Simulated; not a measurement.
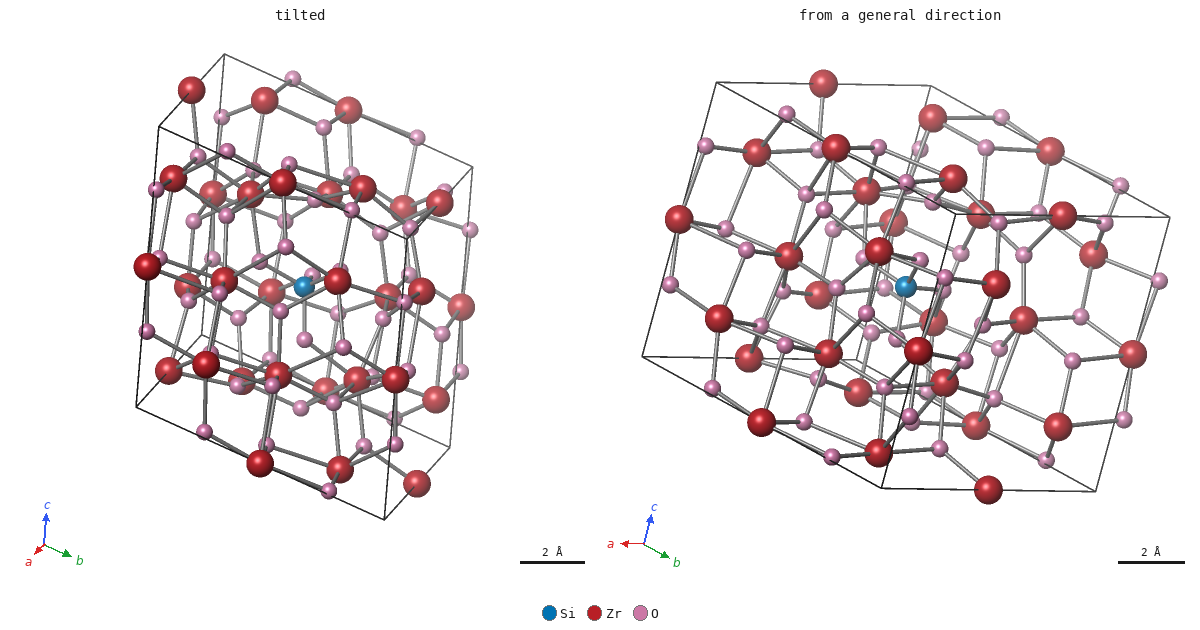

View slightly off an axis and from a general direction, drawn as a ball-and-stick model. The box is the supercell; atoms on or close to its faces, edges and corners are drawn wherever they repeat. The host is ZrO2, in a cell of 48 sites, and the cell is neutral.

> What defect is present?

Silicon on a zirconium site (a substitutional impurity). It is bonded to four O in a distorted tetrahedral arrangement at about 1.7 Å. Some metal-metal contacts may not be counted.

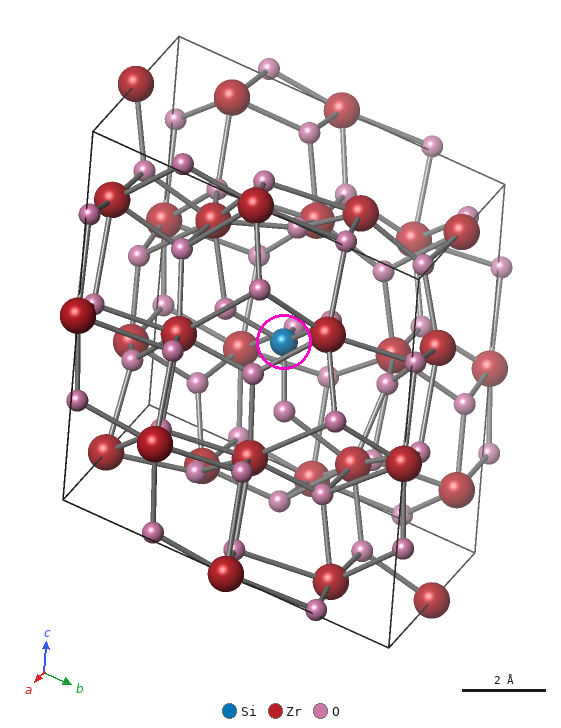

The same cell with a ring at the defect's site.

The atoms were relaxed in the host's cell with DFT PBE, scalar-relativistic, plane waves, PAW.

A run of the PBE relaxation behind this (48 atoms in its input) took 4.5 min of wall time on 4 threads of Arm Neoverse V1, with a peak memory of 2.1 GiB. The machine was shared, and the program was a development build.
